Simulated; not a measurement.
# A series of single points on SrB6

System: SrB6 (Pm-3m, 7 atoms in the cell).
Method: Kohn-Sham DFT of a periodic cell, PBEsol, all-electron LAPW, scalar-relativistic, no spin polarisation.

The 7 runs differ only in the geometry, by an even scaling of the cell at fixed fractional positions. The structure derives from an entry of the Crystallography Open Database.

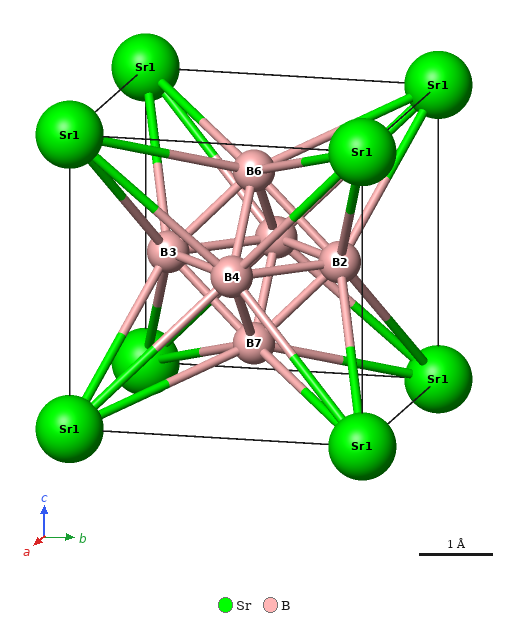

Figure 1. The structure of run 4 (ball-and-stick view of the cell of the calculation, seen slightly off an axis; atoms are numbered from 1 in the order of the input). An atom can appear more than once, as a periodic image.

### Input of run 4
```yaml
crystal:
  lattice:
    - [4.19, 0.0, 0.0]
    - [0.0, 4.19, 0.0]
    - [0.0, 0.0, 4.19]
  atoms:
    - { symbol: Sr, position: [0.0, 0.0, 0.0] }
    - { symbol: B, position: [0.5, 0.793, 0.5] }
    - { symbol: B, position: [0.5, 0.207, 0.5] }
    - { symbol: B, position: [0.793, 0.5, 0.5] }
    - { symbol: B, position: [0.207, 0.5, 0.5] }
    - { symbol: B, position: [0.5, 0.5, 0.793] }
    - { symbol: B, position: [0.5, 0.5, 0.207] }
kpoints:
  mp_grid: { grid: [6, 6, 6] }
scf:
  occupations: { method: fermi_dirac, width: 0.05 }
hamiltonian:
  xc: pbesol
  pseudopotentials: { kind: all_electron, lapw: { basis_error: 0.001 } }
output:
  forces: true
  stress: true
  eigenvalues: true
```

Command:
```bash
dft run input.yaml --threads 4 --pin off --max-ram 12288MiB --backend cpu --events-out ev --progress --plain --runs-dir out
```

Lattice vectors (Å) and fractional positions of run 4:
```
   4.190000    0.000000    0.000000
   0.000000    4.190000    0.000000
   0.000000    0.000000    4.190000
Sr  0.000000  0.000000  0.000000
B   0.500000  0.793000  0.500000
B   0.500000  0.207000  0.500000
B   0.793000  0.500000  0.500000
B   0.207000  0.500000  0.500000
B   0.500000  0.500000  0.793000
B   0.500000  0.500000  0.207000
```

Run 5 differs from it as follows:
```diff
-    - [4.19, 0.0, 0.0]
-    - [0.0, 4.19, 0.0]
-    - [0.0, 0.0, 4.19]
+    - [4.2177491531, 0.0, 0.0]
+    - [0.0, 4.2177491531, 0.0]
+    - [0.0, 0.0, 4.2177491531]
```

### Results, with one run withheld

```tsv
run	volume per atom (Å³)	free energy per atom, from the lowest run given (meV)	pressure (GPa)	gap on the mesh (eV)
1	9.878	17.63	10.03	0.00
2	10.088	7.04	6.17	0.00
3	10.298	1.31	2.64	0.05
4	10.509	0.00	−0.58	0.08
5	10.719	?	?	?
6	10.929	9.13	−6.20	0.14
7	11.139	18.90	−8.65	0.17
```

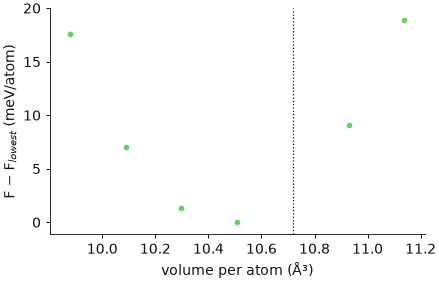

Figure 2. Free energy per atom of the runs given; the dotted line marks run 5.

Estimate the energy of run 5 from the others.

A cubic polynomial in V^(−2/3) (the Birch–Murnaghan form), fitted to the 6 runs given, misses them by under 0.01 meV per atom. With x = V^(−2/3) − 0.20911 Å⁻², it reads F = −0.073831 + 76.716 x + 2.6222e+05 x² − 2.6352e+05 x³ (meV per atom). At run 5 it gives 2.73 meV per atom, and the run itself gives 2.72. The slope of the fit gives a pressure −dF/dV of −3.53 GPa there, and the run prints −3.52 GPa. The fit has its minimum at 10.469 Å³ per atom, where V d²F/dV² gives 156 GPa. Cell shape and fractional positions are held, so this is the stiffness under even scaling; the relaxed bulk modulus wasn't computed. The gap on the mesh lies between 0.00 eV (run 1) and 0.17 eV (run 7); run 5 has 0.11 eV. These are gaps of this functional on this mesh, which can miss the band edges; they aren't the measured gap.

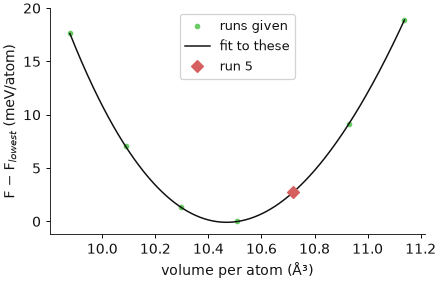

Figure 3. The fit and the withheld run.

### Output, shortened to warnings, some set-up lines, iterations and results (run 5)
```
Basis set: ecut = 304.664821253134 eV, 925 PW (Γ), exchange–correlation at level 2
Symmetry: 48 space group operations
k-points: 20 of 216
Initial density: superposition of atomic densities (chi_scale 0.1, normalization cell, long waves kept (reshape's long-wave potential 0.00 eV rms))
[...]
SCF iter   1: F=—  HF=-90512.641235 eV  |F-HF|=—  |Δ(HF+E_count)|=         —  Δρ=8.11e-2  dr2=1.21e1  ethr=2.08e-2  ⟨swp⟩=2.1  Hψ=5221  notcnv=0
SCF iter   2: F=—  HF=-90508.953350 eV  |F-HF|=—  |Δ(HF+E_count)|=    3.69e0  Δρ=3.92e-2  dr2=2.97e0  ethr=2.08e-2  ⟨swp⟩=3.1  Hψ=2019  notcnv=0
SCF iter   3: F=—  HF=-90507.878023 eV  |F-HF|=—  |Δ(HF+E_count)|=    1.08e0  Δρ=6.31e-3  dr2=4.36e-2  ethr=7.51e-5  ⟨swp⟩=2.2  Hψ=3857  notcnv=0  defer=1
SCF iter   4: F=—  HF=-90507.874654 eV  |F-HF|=—  |Δ(HF+E_count)|=         —  Δρ=1.65e-3  dr2=5.13e-3  ethr=7.51e-5  ⟨swp⟩=3.0  Hψ=2056  notcnv=0
SCF iter   5: F=—  HF=-90507.872269 eV  |F-HF|=—  |Δ(HF+E_count)|=   2.39e-3  Δρ=6.89e-4  dr2=7.24e-4  ethr=8.85e-6  ⟨swp⟩=3.0  Hψ=1954  notcnv=0
SCF iter   6: F=—  HF=-90507.872316 eV  |F-HF|=—  |Δ(HF+E_count)|=   4.74e-5  Δρ=2.86e-4  dr2=1.06e-4  ethr=1.25e-6  ⟨swp⟩=3.0  Hψ=2046  notcnv=0
SCF iter   7: F=—  HF=-90507.872294 eV  |F-HF|=—  |Δ(HF+E_count)|=   2.22e-5  Δρ=5.07e-5  dr2=2.12e-6  ethr=1.83e-7  ⟨swp⟩=3.0  Hψ=2009  notcnv=0
SCF iter   8: F=-90507.872295 eV  HF=-90507.872295 eV  |F-HF|=4.41e-8  |Δ(HF+E_count)|=   9.73e-7  Δρ=6.78e-6  dr2=3.27e-8  ethr=3.66e-9  ⟨swp⟩=3.0  Hψ=2037  notcnv=0
SCF 1 converged in 8 iterations: F = -90507.872295 eV  dr2 = 3.27e-8
SCF converged after 8 iterations
Free energy (F): -90507.872295 eV
Harris-Foulkes:  -90507.872295 eV  (|F-HF|=4.41e-8)
Internal energy: -90507.870262 eV  (E = F + TS)
E sigma→0 (E₀):  -90507.871278 eV
Entropy (-TS):   -0.002033 eV (-0.290 meV/atom)
Fermi energy:    9.358354 eV
--- Per-component energies (eV) ---
  E_band       = -5146.290734
  E_kinetic    = 93038.886044
  E_xc         = -3457.522389
  E_electrostatic = -180089.233916  (all electrons and nuclei)
  E_smearing   = -0.002033  (= −TS)
  E_closure    = 0.000000  (closes the sum)
  E_atoms      = -90460.431875  (free atoms, spherical and without spin; not in F)
  Σ components = -90507.872295   (vs F -90507.872295, Δ=0.00e0)
  Basis errors (estimates in eV, not in F): energy 7.0e-4 per atom: plane waves 6.6e-4 (4.0e-4 summed), levels above the bands 5.6e-54, relativity 2.7e-8, radial functions 3.4e-5, core shells 1.7e-14; eigenvalues (radial functions only) 2.9e-6; not estimated: angular momenta, meshes, grids; target …
--- Forces (eV/Å), atoms counted from 1 ---
  atom   1  Sr     0.00000000    -0.00000000    -0.00000000
  atom   2  B      0.00000000     0.80156159     0.00000000
  atom   3  B     -0.00000000    -0.80156159     0.00000000
  atom   4  B      0.80156159     0.00000000     0.00000000
  atom   5  B     -0.80156159    -0.00000000     0.00000000
  atom   6  B     -0.00000000     0.00000000     0.80156159
  atom   7  B     -0.00000000     0.00000000    -0.80156159
  max |Σ_I F_I| component: 4.44e-16 eV/Å
--- Stress (GPa, compression-positive) ---
       -3.516063       0.000000      -0.000000
        0.000000      -3.516063       0.000000
       -0.000000       0.000000      -3.516063
  P = ⅓ Tr σ = -3.5161 GPa (-35.161 kbar)
```

Time and hardware: 7 timed runs behind this (PBEsol single point; inputs of 7 atoms) needed 2.3 to 2.5 s of wall time each (median 2.4 s), on 4 threads of Intel Xeon 6975P-C (Granite Rapids). The hosts were shared with other jobs. The program was a development build.
